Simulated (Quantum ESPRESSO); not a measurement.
Run report: AsP, geometry relaxation (part 2 of 3)

The same run, continued: AsP (P1, 4 atoms in the cell); Kohn-Sham DFT of a periodic cell, PBEsol, GBRV 1.5 LDA, no spin polarisation (Quantum ESPRESSO 7.5); cutoff 612.26 eV, 4×4×3 k-mesh, methfessel-paxton of 0.2 eV. The structure derives from a Materials Project entry.

Geometry of the input (Å; fractional positions):
```
5.6000  -1.8978  0.0168
5.5236  1.6521  -0.0093
-0.1799  -0.0304  4.7253
P  0.0664  0.1895  0.0556
P  0.9384  0.9071  0.9492
As 0.4245  0.3109  0.6415
As 0.5707  0.5924  0.3536
```

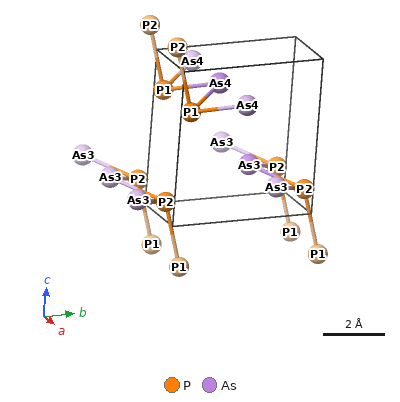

Fig. 1: The starting structure (ball-and-stick view of the cell of the calculation, set on other vectors, seen slightly off an axis; neighbours outside the cell are drawn fainter; atoms are numbered from 1 in the order of the input). An atom can appear more than once, as a periodic image.

## Output, continued
```
ATOMIC_POSITIONS (angstrom)
P                1.3982238202        0.1716834855        0.2542574384
P               10.0998628174       -0.3163472490        4.4928718788
As               3.9819150174       -0.3047381579        3.0278768433
As               6.4073421889       -0.1028457996        1.6905930994

     NEW-OLD atomic charge density approx. for the potential

     Self-consistent Calculation

[... 122 further cycles ...]
     iteration #  6     ecut=    45.00 Ry     beta= 0.50
     Davidson diagonalization with overlap
     ethr =  5.88E-12,  avg # of iterations =  4.0

     End of self-consistent calculation

          k = 0.1328 0.0044 0.2136 (  3208 PWs)   bands (ev):

    -8.8577  -6.7402  -3.8443  -0.8246   0.4699   2.1681   2.3730   3.7659
     3.7953   4.3990   7.0357   7.2638   7.7187   8.2179  10.0872  10.9858

          k = 0.1333-0.0017-0.6206 (  3203 PWs)   bands (ev):

    -8.0077  -7.8226  -3.2784  -2.4605   1.7693   2.0177   2.8750   3.3693
     4.1928   4.8209   6.6232   6.9566   8.2508   8.5951   9.7399  10.2386

          k = 0.1331 0.0014-0.2035 (  3204 PWs)   bands (ev):

    -8.8731  -6.6722  -3.9711  -0.8002   0.6683   2.0302   2.3874   3.7177
     3.9480   4.2126   7.0710   7.3024   7.6113   8.3011  10.0372  10.9923

          k = 0.2750 0.4240 0.2218 (  3211 PWs)   bands (ev):

    -8.1561  -6.2661  -4.3502  -1.5952   0.4861   0.8714   2.2287   2.7530
     3.8614   4.7116   6.5469   7.7472   8.0619   8.8909   9.9347  10.3327

          k = 0.2754 0.4178-0.6125 (  3197 PWs)   bands (ev):

    -7.4273  -7.1750  -3.6559  -2.7151   0.4833   0.6228   2.2889   3.0144
     3.9138   4.2108   7.8622   8.0656   8.6402   9.0976  10.2274  10.3902

          k = 0.2752 0.4209-0.1954 (  3196 PWs)   bands (ev):

    -8.1945  -6.1565  -4.4139  -1.6257   0.3496   1.1182   2.1624   2.6900
     3.8714   4.7741   6.7355   7.5377   7.8779   8.6017  10.1603  10.4171

          k =-0.1515-0.8346 0.1974 (  3216 PWs)   bands (ev):

    -6.5692  -6.4113  -4.4952  -3.6116   0.6538   1.0422   2.0383   2.4500
     3.8426   4.1404   6.3328   6.8251   8.1099   8.3563   8.8408   9.1994

          k =-0.1510-0.8408-0.6368 (  3205 PWs)   bands (ev):

    -6.3715  -6.1897  -4.6296  -3.7348   0.4543   0.7497   0.9323   1.3077
     4.1056   4.3325   7.5287   8.1196   9.1252   9.3954  10.6959  10.8755

          k =-0.1512-0.8377-0.2197 (  3215 PWs)   bands (ev):

    -6.5381  -6.4412  -4.4949  -3.6288   0.7080   1.0495   2.1073   2.4234
     3.6544   4.2308   6.3004   6.9221   7.8530   8.1390   9.0288   9.3952

          k =-0.0093-0.4151 0.2055 (  3200 PWs)   bands (ev):

    -8.2732  -6.0574  -4.3191  -1.5080   0.4300   0.7440   2.3466   2.7119
     3.4410   4.2690   7.0097   7.4001   8.0258   8.7563  10.2588  10.4939

          k =-0.0089-0.4212-0.6287 (  3201 PWs)   bands (ev):

    -7.4339  -7.2640  -3.4181  -2.5159   0.7167   0.8248   1.7806   2.2429
     3.5486   3.8341   8.0744   8.1338   9.3212  10.0307  10.3078  10.4290

          k =-0.0091-0.4182-0.2116 (  3212 PWs)   bands (ev):

    -8.2543  -6.0989  -4.3042  -1.5399   0.4881   0.6567   2.3569   2.7784
     3.6005   4.2027   7.0679   7.4301   8.1291   8.4536  10.2279  10.4898

          k = 0.2566-0.4093 0.2157 (  3219 PWs)   bands (ev):

    -8.1941  -6.2184  -4.3375  -1.4728   0.4699   0.8346   2.2253   2.7296
     3.5899   4.5356   6.5317   7.7832   8.1559   9.0896  10.0207  10.4905

          k = 0.2570-0.4154-0.6185 (  3204 PWs)   bands (ev):

    -7.4196  -7.2118  -3.5732  -2.6841   0.4809   0.5948   2.2682   2.8884
     3.8609   4.2289   7.9611   8.0427   8.5968   9.1249  10.1843  10.3524

          k = 0.2568-0.4124-0.2014 (  3207 PWs)   bands (ev):

    -8.1998  -6.1431  -4.4461  -1.5320   0.3294   1.0629   2.1913   2.7811
     3.8053   4.4919   6.8149   7.7264   7.9166   8.6115  10.2043  10.4578

          k = 0.3987 0.0102 0.2238 (  3206 PWs)   bands (ev):

    -8.7326  -6.9469  -3.8892  -1.1423   0.9836   1.9881   2.2797   3.8987
     4.6762   5.0070   6.6937   6.9960   7.5062   8.1570   9.9859  10.3603

          k = 0.3992 0.0041-0.6104 (  3214 PWs)   bands (ev):

    -7.9947  -7.7134  -3.6979  -2.8179   2.7533   2.8634   3.3062   3.3634
     4.0333   4.5388   6.7968   7.1670   8.3179   8.4738   8.6105   8.7407

          k = 0.3990 0.0072-0.1933 (  3202 PWs)   bands (ev):

    -8.7519  -6.8797  -4.0040  -1.1281   1.3510   1.7311   2.2936   3.8594
     4.4682   5.0946   6.7807   6.9874   7.4172   8.2472  10.1981  10.3213

          k =-0.0277-1.2484 0.1995 (  3221 PWs)   bands (ev):

    -8.0922  -6.3282  -4.4724  -1.5837   0.3313   1.1806   2.3968   2.4899
     4.3526   4.8287   6.6639   7.1175   8.1900   8.9072  10.0183  10.4796

          k =-0.0273-1.2545-0.6348 (  3196 PWs)   bands (ev):

    -7.4088  -7.1225  -3.8045  -2.8678   0.3451   0.4550   2.7435   3.4707
     4.6165   4.6910   6.9556   7.5934   8.6048   8.8017  10.0840  10.2426

          k =-0.0275-1.2514-0.2177 (  3205 PWs)   bands (ev):

    -8.1040  -6.3341  -4.4180  -1.5871   0.3336   1.1910   2.3367   2.4424
     4.3974   4.7728   6.6376   7.1182   8.1026   8.9933   9.9357  10.4919

          k = 0.1144-0.8288 0.2076 (  3222 PWs)   bands (ev):

    -6.5838  -6.4559  -4.4038  -3.5726   0.6084   1.1116   2.1018   2.3683
     3.5772   4.0324   6.5445   6.8841   7.9811   8.2383   9.0156   9.3531

          k = 0.1149-0.8350-0.6267 (  3203 PWs)   bands (ev):

    -6.3787  -6.2360  -4.5678  -3.7197   0.5233   0.7976   1.0059   1.3677
     3.7999   4.0554   7.5056   7.8947   9.2506   9.3465  10.9272  10.9735

          k = 0.1147-0.8319-0.2095 (  3227 PWs)   bands (ev):

    -6.5601  -6.4763  -4.4159  -3.5764   0.6840   1.0451   2.1173   2.5076
     3.5394   3.8913   6.3312   6.9646   8.0879   8.4427   8.9608   9.1665

     the Fermi energy is     5.6884 ev

!    total energy              =    -110.98321255 Ry
     estimated scf accuracy    <          1.0E-10 Ry
     smearing contrib. (-TS)   =       0.00000094 Ry
     internal energy E=F+TS    =    -110.98321349 Ry

     convergence has been achieved in   6 iterations

     Forces acting on atoms (cartesian axes, Ry/au):

     atom    1 type  1   force =     0.00007383    0.00012276   -0.00005873
     atom    2 type  1   force =    -0.00034149   -0.00024871   -0.00042873
     atom    3 type  2   force =     0.00093898   -0.00006420    0.00059015
     atom    4 type  2   force =    -0.00067132    0.00019015   -0.00010269

     Total force =     0.001455     Total SCF correction =     0.000012

     Entering Dynamics:    iteration =    18

     <vel(dt)|acc(dt)> =  -0.93109550

ATOMIC_POSITIONS (angstrom)
P                1.0503870563        0.0118427047        0.3530580965
P                9.8963082058       -0.2877990568        4.3801589155
As               4.2751301012       -0.1743270624        2.7834334316
As               6.6655184807       -0.1019643066        1.9489488164

     NEW-OLD atomic charge density approx. for the potential

     Self-consistent Calculation

     iteration #  1     ecut=    45.00 Ry     beta= 0.50
     Davidson diagonalization with overlap
     ethr =  1.00E-06,  avg # of iterations =  2.0

     Threshold (ethr) on eigenvalues was too large:
     Diagonalizing with lowered threshold

     Davidson diagonalization with overlap
     ethr =  8.20E-10,  avg # of iterations =  5.8

     total energy              =    -110.98321444 Ry
     estimated scf accuracy    <       0.00000014 Ry

     iteration #  2     ecut=    45.00 Ry     beta= 0.50
     Davidson diagonalization with overlap
     ethr =  7.00E-10,  avg # of iterations =  2.0

     total energy              =    -110.98321446 Ry
     estimated scf accuracy    <       0.00000003 Ry

     iteration #  3     ecut=    45.00 Ry     beta= 0.50
     Davidson diagonalization with overlap
     ethr =  1.66E-10,  avg # of iterations =  2.0

     total energy              =    -110.98321446 Ry
     estimated scf accuracy    <          5.2E-09 Ry

     iteration #  4     ecut=    45.00 Ry     beta= 0.50
     Davidson diagonalization with overlap
     ethr =  2.59E-11,  avg # of iterations =  4.5

     End of self-consistent calculation

          k = 0.1328 0.0044 0.2136 (  3208 PWs)   bands (ev):

    -8.8599  -6.7413  -3.8452  -0.8248   0.4712   2.1665   2.3706   3.7645
     3.7974   4.3983   7.0337   7.2622   7.7201   8.2178  10.0883  10.9862

          k = 0.1333-0.0017-0.6206 (  3203 PWs)   bands (ev):

    -8.0094  -7.8250  -3.2769  -2.4618   1.7702   2.0191   2.8730   3.3667
     4.1912   4.8188   6.6229   6.9563   8.2528   8.5946   9.7426  10.2390

          k = 0.1331 0.0014-0.2035 (  3204 PWs)   bands (ev):

    -8.8753  -6.6736  -3.9714  -0.8004   0.6681   2.0296   2.3850   3.7166
     3.9501   4.2125   7.0689   7.3010   7.6121   8.3006  10.0385  10.9933

          k = 0.2750 0.4240 0.2218 (  3211 PWs)   bands (ev):

    -8.1584  -6.2670  -4.3515  -1.5950   0.4842   0.8707   2.2289   2.7508
     3.8624   4.7108   6.5481   7.7476   8.0629   8.8918   9.9360  10.3334

          k = 0.2754 0.4178-0.6125 (  3197 PWs)   bands (ev):

    -7.4288  -7.1776  -3.6547  -2.7165   0.4818   0.6210   2.2897   3.0131
     3.9147   4.2106   7.8623   8.0654   8.6429   9.0980  10.2279  10.3911

          k = 0.2752 0.4209-0.1954 (  3196 PWs)   bands (ev):

    -8.1967  -6.1577  -4.4148  -1.6253   0.3480   1.1164   2.1612   2.6894
     3.8717   4.7741   6.7365   7.5389   7.8796   8.6032  10.1615  10.4172

          k =-0.1515-0.8346 0.1974 (  3216 PWs)   bands (ev):

    -6.5708  -6.4140  -4.4951  -3.6129   0.6533   1.0401   2.0379   2.4490
     3.8424   4.1407   6.3336   6.8250   8.1111   8.3580   8.8442   9.2001

          k =-0.1510-0.8408-0.6368 (  3205 PWs)   bands (ev):

    -6.3730  -6.1924  -4.6301  -3.7363   0.4549   0.7490   0.9321   1.3056
     4.1056   4.3340   7.5309   8.1206   9.1256   9.3949  10.6972  10.8743

          k =-0.1512-0.8377-0.2197 (  3215 PWs)   bands (ev):

    -6.5395  -6.4441  -4.4947  -3.6300   0.7073   1.0474   2.1064   2.4229
     3.6555   4.2300   6.3010   6.9218   7.8561   8.1404   9.0307   9.3961

          k =-0.0093-0.4151 0.2055 (  3200 PWs)   bands (ev):

    -8.2752  -6.0587  -4.3201  -1.5081   0.4290   0.7423   2.3459   2.7110
     3.4424   4.2682   7.0109   7.4009   8.0264   8.7567  10.2590  10.4941

          k =-0.0089-0.4212-0.6287 (  3201 PWs)   bands (ev):

    -7.4355  -7.2663  -3.4175  -2.5175   0.7151   0.8229   1.7816   2.2437
     3.5484   3.8341   8.0743   8.1333   9.3223  10.0307  10.3088  10.4297

          k =-0.0091-0.4182-0.2116 (  3212 PWs)   bands (ev):

    -8.2564  -6.1003  -4.3052  -1.5399   0.4875   0.6548   2.3563   2.7773
     3.6017   4.2019   7.0688   7.4309   8.1301   8.4539  10.2283  10.4903

          k = 0.2566-0.4093 0.2157 (  3219 PWs)   bands (ev):

    -8.1963  -6.2193  -4.3389  -1.4731   0.4682   0.8340   2.2252   2.7278
     3.5915   4.5347   6.5334   7.7837   8.1561   9.0900  10.0206  10.4901

          k = 0.2570-0.4154-0.6185 (  3204 PWs)   bands (ev):

    -7.4211  -7.2144  -3.5723  -2.6855   0.4797   0.5933   2.2688   2.8878
     3.8613   4.2285   7.9611   8.0429   8.5987   9.1247  10.1846  10.3532

          k = 0.2568-0.4124-0.2014 (  3207 PWs)   bands (ev):

    -8.2019  -6.1445  -4.4468  -1.5320   0.3282   1.0610   2.1902   2.7809
     3.8060   4.4917   6.8165   7.7267   7.9178   8.6123  10.2054  10.4580

          k = 0.3987 0.0102 0.2238 (  3206 PWs)   bands (ev):

    -8.7350  -6.9476  -3.8903  -1.1417   0.9845   1.9859   2.2774   3.8968
     4.6776   5.0070   6.6946   6.9940   7.5060   8.1573   9.9870  10.3611

          k = 0.3992 0.0041-0.6104 (  3214 PWs)   bands (ev):

    -7.9963  -7.7161  -3.6959  -2.8191   2.7540   2.8614   3.3045   3.3631
     4.0316   4.5369   6.7967   7.1667   8.3205   8.4748   8.6122   8.7405

          k = 0.3990 0.0072-0.1933 (  3202 PWs)   bands (ev):

    -8.7543  -6.8807  -4.0045  -1.1277   1.3492   1.7312   2.2913   3.8577
     4.4695   5.0957   6.7816   6.9858   7.4161   8.2470  10.1998  10.3226

          k =-0.0277-1.2484 0.1995 (  3221 PWs)   bands (ev):

    -8.0946  -6.3290  -4.4734  -1.5836   0.3297   1.1791   2.3964   2.4882
     4.3533   4.8282   6.6663   7.1182   8.1905   8.9077  10.0204  10.4792

          k =-0.0273-1.2545-0.6348 (  3196 PWs)   bands (ev):

    -7.4103  -7.1253  -3.8031  -2.8691   0.3437   0.4535   2.7440   3.4684
     4.6167   4.6909   6.9580   7.5940   8.6066   8.8014  10.0843  10.2435

          k =-0.0275-1.2514-0.2177 (  3205 PWs)   bands (ev):

    -8.1065  -6.3348  -4.4193  -1.5868   0.3318   1.1897   2.3363   2.4406
     4.3977   4.7726   6.6398   7.1191   8.1038   8.9939   9.9376  10.4909

          k = 0.1144-0.8288 0.2076 (  3222 PWs)   bands (ev):

    -6.5855  -6.4583  -4.4039  -3.5739   0.6079   1.1094   2.1013   2.3679
     3.5784   4.0319   6.5440   6.8845   7.9841   8.2393   9.0171   9.3532

          k = 0.1149-0.8350-0.6267 (  3203 PWs)   bands (ev):

    -6.3802  -6.2385  -4.5685  -3.7213   0.5239   0.7969   1.0059   1.3655
     3.8012   4.0564   7.5072   7.8952   9.2504   9.3460  10.9265  10.9743

          k = 0.1147-0.8319-0.2095 (  3227 PWs)   bands (ev):

    -6.5615  -6.4790  -4.4160  -3.5777   0.6836   1.0428   2.1167   2.5069
     3.5408   3.8910   6.3322   6.9643   8.0898   8.4430   8.9617   9.1684

     the Fermi energy is     5.6892 ev

!    total energy              =    -110.98321446 Ry
     estimated scf accuracy    <          3.1E-10 Ry
     smearing contrib. (-TS)   =       0.00000094 Ry
     internal energy E=F+TS    =    -110.98321541 Ry

     convergence has been achieved in   4 iterations

     Forces acting on atoms (cartesian axes, Ry/au):

     atom    1 type  1   force =     0.00006263    0.00016929   -0.00005384
     atom    2 type  1   force =    -0.00028359   -0.00023861   -0.00028536
     atom    3 type  2   force =     0.00061107   -0.00012578    0.00038798
     atom    4 type  2   force =    -0.00039011    0.00019510   -0.00004878

     Total force =     0.000993     Total SCF correction =     0.000019

     Entering Dynamics:    iteration =    19

     <vel(dt)|acc(dt)> =   0.96722463

ATOMIC_POSITIONS (angstrom)
P                1.0498142377        0.0116064181        0.3529257902
P                9.8956642584       -0.2877358822        4.3799493652
As               4.2766089888       -0.1740476428        2.7840987296
As               6.6652563590       -0.1020706141        1.9486253750

     NEW-OLD atomic charge density approx. for the potential

     Self-consistent Calculation

     iteration #  1     ecut=    45.00 Ry     beta= 0.50
     Davidson diagonalization with overlap
     ethr =  1.00E-06,  avg # of iterations =  2.0

     Threshold (ethr) on eigenvalues was too large:
     Diagonalizing with lowered threshold

     Davidson diagonalization with overlap
     ethr =  2.35E-09,  avg # of iterations =  5.5

     total energy              =    -110.98321579 Ry
     estimated scf accuracy    <       0.00000043 Ry

     iteration #  2     ecut=    45.00 Ry     beta= 0.50
     Davidson diagonalization with overlap
     ethr =  2.13E-09,  avg # of iterations =  2.0

     total energy              =    -110.98321585 Ry
     estimated scf accuracy    <       0.00000011 Ry

     iteration #  3     ecut=    45.00 Ry     beta= 0.50
     Davidson diagonalization with overlap
     ethr =  5.44E-10,  avg # of iterations =  2.0

     total energy              =    -110.98321587 Ry
     estimated scf accuracy    <       0.00000001 Ry

     iteration #  4     ecut=    45.00 Ry     beta= 0.50
     Davidson diagonalization with overlap
     ethr =  7.25E-11,  avg # of iterations =  4.7

     total energy              =    -110.98321588 Ry
     estimated scf accuracy    <          8.6E-10 Ry

     iteration #  5     ecut=    45.00 Ry     beta= 0.50
     Davidson diagonalization with overlap
     ethr =  4.29E-12,  avg # of iterations =  6.3

     End of self-consistent calculation

          k = 0.1328 0.0044 0.2136 (  3208 PWs)   bands (ev):

    -8.8629  -6.7430  -3.8461  -0.8252   0.4733   2.1642   2.3673   3.7621
     3.8011   4.3968   7.0307   7.2602   7.7218   8.2182  10.0897  10.9861

          k = 0.1333-0.0017-0.6206 (  3203 PWs)   bands (ev):

    -8.0117  -7.8283  -3.2743  -2.4642   1.7713   2.0216   2.8701   3.3629
     4.1890   4.8160   6.6223   6.9555   8.2563   8.5935   9.7464  10.2390

          k = 0.1331 0.0014-0.2035 (  3204 PWs)   bands (ev):

    -8.8782  -6.6758  -3.9712  -0.8009   0.6676   2.0293   2.3815   3.7147
     3.9538   4.2118   7.0657   7.2994   7.6130   8.3003  10.0404  10.9945

          k = 0.2750 0.4240 0.2218 (  3211 PWs)   bands (ev):

    -8.1616  -6.2683  -4.3530  -1.5951   0.4816   0.8699   2.2292   2.7476
     3.8645   4.7092   6.5498   7.7478   8.0640   8.8936   9.9366  10.3341

          k = 0.2754 0.4178-0.6125 (  3197 PWs)   bands (ev):

    -7.4309  -7.1813  -3.6526  -2.7189   0.4798   0.6184   2.2912   3.0109
     3.9162   4.2100   7.8626   8.0653   8.6468   9.0978  10.2283  10.3924

          k = 0.2752 0.4209-0.1954 (  3196 PWs)   bands (ev):

    -8.1997  -6.1596  -4.4157  -1.6249   0.3459   1.1135   2.1591   2.6891
     3.8720   4.7743   6.7383   7.5403   7.8818   8.6056  10.1629  10.4172

          k =-0.1515-0.8346 0.1974 (  3216 PWs)   bands (ev):

    -6.5729  -6.4176  -4.4949  -3.6149   0.6532   1.0369   2.0374   2.4475
     3.8419   4.1413   6.3350   6.8249   8.1125   8.3603   8.8492   9.2002

          k =-0.1510-0.8408-0.6368 (  3205 PWs)   bands (ev):

    -6.3747  -6.1962  -4.6308  -3.7387   0.4562   0.7479   0.9323   1.3022
     4.1050   4.3366   7.5338   8.1220   9.1266   9.3942  10.6996  10.8719

          k =-0.1512-0.8377-0.2197 (  3215 PWs)   bands (ev):

    -6.5412  -6.4482  -4.4946  -3.6319   0.7068   1.0442   2.1049   2.4223
     3.6574   4.2286   6.3017   6.9216   7.8608   8.1421   9.0332   9.3966

          k =-0.0093-0.4151 0.2055 (  3200 PWs)   bands (ev):
```

Time and hardware: the PBEsol relaxation behind this (4 atoms in its input) needed 5 min of wall time on one thread of AMD EPYC 9R45 (Zen 5). Launch command: `OMP_NUM_THREADS=1 pw.x -in pw.in > pw.out`. The host was shared with other jobs.
